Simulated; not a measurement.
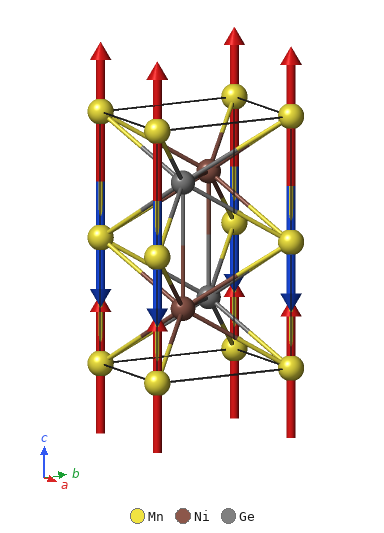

A ball-and-stick picture of a crystal structure, seen slightly off an axis. Thin lines show the simulation cell, with boundary atoms drawn in all their periodic places. Arrows are the site magnetic moments above 0.25 μB; longer means larger, and red and blue are up and down (without spin-orbit coupling the axis itself is arbitrary).

This is the state reached for MnNiGe. Theory: DFT PBE, scalar-relativistic, plane waves, PAW. Numerical settings: cutoff 420 eV, 12×12×8 k-mesh, Gaussian smearing of 0.1 eV, collinear spins.

**Name the magnetic order and give the moments.**

Antiferromagnetic (within this cell). Site moments: 1 Mn +3.1 μB and 1 Mn −3.1 μB. The net spin moment of the whole cell is 0.0 μB.

Provenance: a structure listed in the Materials Project. Earlier steps of the study, as a rule a relaxation of our own, may have changed the cell and positions, so they can lie some per cent off the listed ones. The program was used for an electronic-structure calculation on it.

Cost: a run of the PBE single point behind this (6 atoms in its input) took 4.5 min of wall time on one thread of Arm Neoverse V2, with a peak memory of 1.2 GiB. The host was shared with other jobs. The program was a development build.
